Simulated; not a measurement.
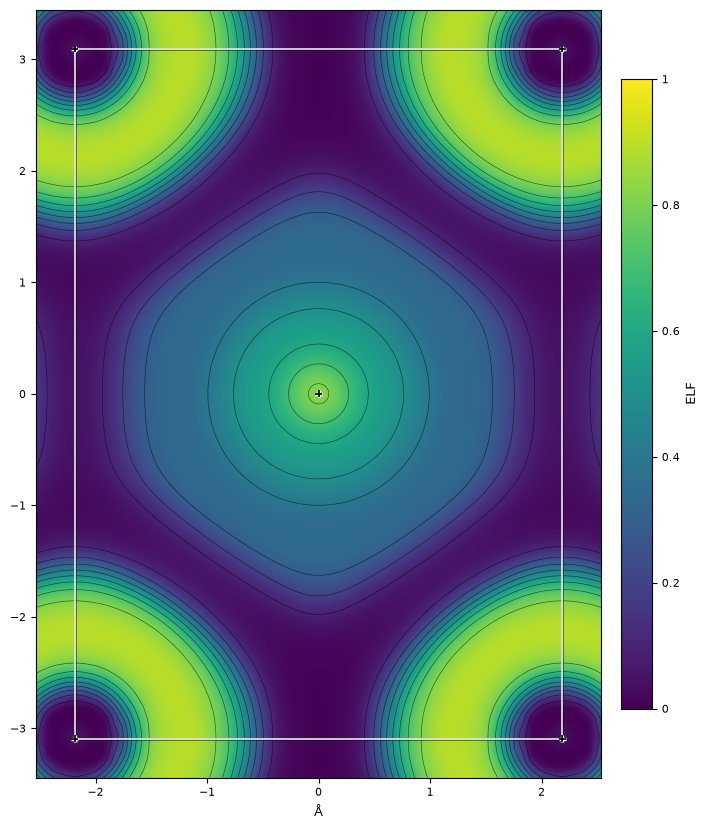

The electron localisation function on a plane through atoms (crosses mark nuclei in the plane).

All numbers below come from DFT PBE, scalar-relativistic, plane waves, PAW.

Candidates:
A. BAs, a = 4.81 Å, b = 4.81 Å, c = 4.81 Å, α = 90.00°, β = 90.00°, γ = 90.00°. Space group F-43m.
B. Cu2Se, a = 5.65 Å, b = 5.65 Å, c = 5.65 Å, α = 90.00°, β = 90.00°, γ = 90.00°. Space group Fm-3m; a structure from a database of computed crystals, not necessarily the ambient phase; changed on purpose from its base cell (volume × 0.91); computed pressure about 10 GPa in this cell; computed without spin polarisation.
C. CsAu, a = 4.37 Å, b = 4.37 Å, c = 4.37 Å, α = 90.00°, β = 90.00°, γ = 90.00°. Space group Pm-3m.

**Which system is this?**

Candidate C: CsAu on the (110) plane of the conventional cell, which holds Cs and Au. Cs–Au (3.79 Å): the ELF is about 0.05 at the midpoint: no shared electron pair shows on this line.

Wall-clock times: PBE single point (3 atoms), 4.7 s; PBE cell relaxation (2 runs, 2 atoms), 4.9 to 7 s each. They ran on one thread of various Arm Neoverse and Intel Xeon processors. This isn't a like-for-like benchmark. The hosts were shared with other jobs. The program was a development build.
